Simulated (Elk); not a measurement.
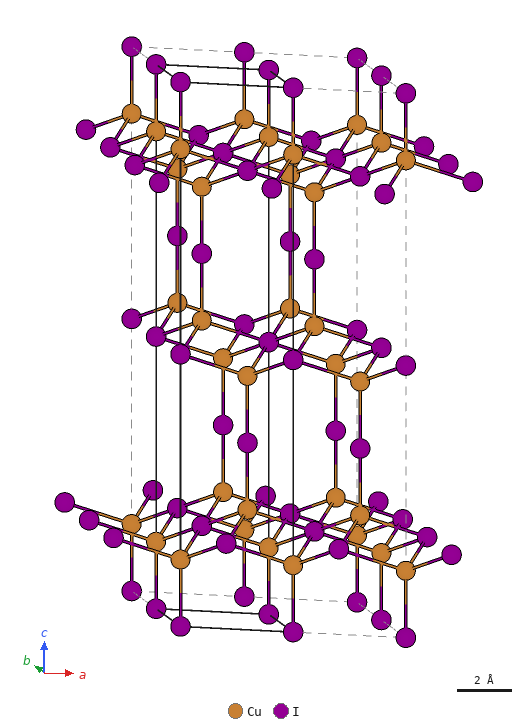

The figure gives a ball-and-stick picture of the atoms, viewed slightly off an axis. The solid box is one conventional unit cell, and 2×2×1 cells are shown. Some atoms of the next cells are drawn as well.

The composition is CuI.

What is the coordination of Cu?

Answer. Four I in a distorted tetrahedral arrangement at about 2.5 to 2.7 Å.

What is the topology of the bonding, in broad terms?

Answer. The bonds build a three-dimensional framework.

The initial geometry was a structure listed in the Materials Project. Earlier steps of the study may have refined or changed the cell and positions. A calculation with Elk used it as input.

Time and hardware: the Elk run behind this (4 atoms in its input) took 28 min of wall time on one thread of Intel Xeon 6975P-C (Granite Rapids). The host was shared with other jobs, which can slow a run.
